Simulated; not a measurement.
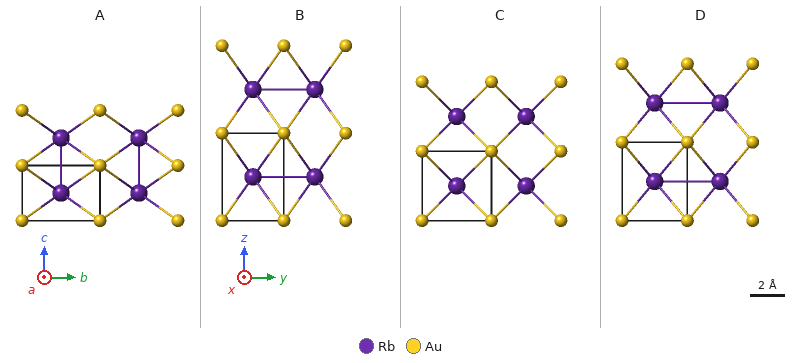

A scan of crystalline RbAu (Pm-3m): the ratio of the cell's length along z to its lengths across, counted as 1 for the reference, is changed at fixed volume (a tetragonal or Bain path), with the atoms kept at their fractional coordinates. x, y and z are the Cartesian axes of the input. The picture is a ball-and-stick view of the cell of the calculation, repeated 2 × 2 × 2 with one cell outlined, seen along the a axis.

Computed with DFT PBE, scalar-relativistic, plane waves, PAW. Settings: plane-wave cutoff 420 eV; k-point mesh 10 × 10 × 10; occupations gaussian; smearing width 0.03 eV; no spin polarisation. Energies (free energies at the smearing named) are counted from the cell as listed in its source, which wasn't relaxed.

### Rank the frames from lowest to highest energy.

Lowest first: C (the relative ratio 1.00, 0.0 meV/atom), D (the relative ratio 1.20, 35.1 meV/atom), A (the relative ratio 0.707, 118.2 meV/atom), B (the relative ratio 1.414, 137.7 meV/atom). Over the whole scan: of the computed points the lowest is at the relative ratio 1.00, 0.0 meV/atom. The end points stand at 118.2 meV/atom (0.707) and 137.7 meV/atom (1.414). The unrelaxed reference is under a pressure of 1.0 GPa. The distortion takes the space group from Pm-3m to P4/mmm. At the relative ratio 1.414 the cell of the drawing goes a 4.098 → 3.651 Å, b 4.098 → 3.651 Å, c 4.098 → 5.163 Å. The band gap on the mesh, 0.23 eV in the reference, closes at 0.707, 0.78, 0.85, 1.20, 1.30, 1.414.

Cost: 8 of the runs behind this (PBE single point; inputs of 2 atoms) needed 3.8 to 8.1 s of wall time each (median 7.7 s), on one thread (processor not recorded). Launch command: `dft run input.yaml --threads 1 --pin off --max-ram 1228MiB --backend cpu --events-out ev --progress --plain --runs-dir out`. The program was a development build.
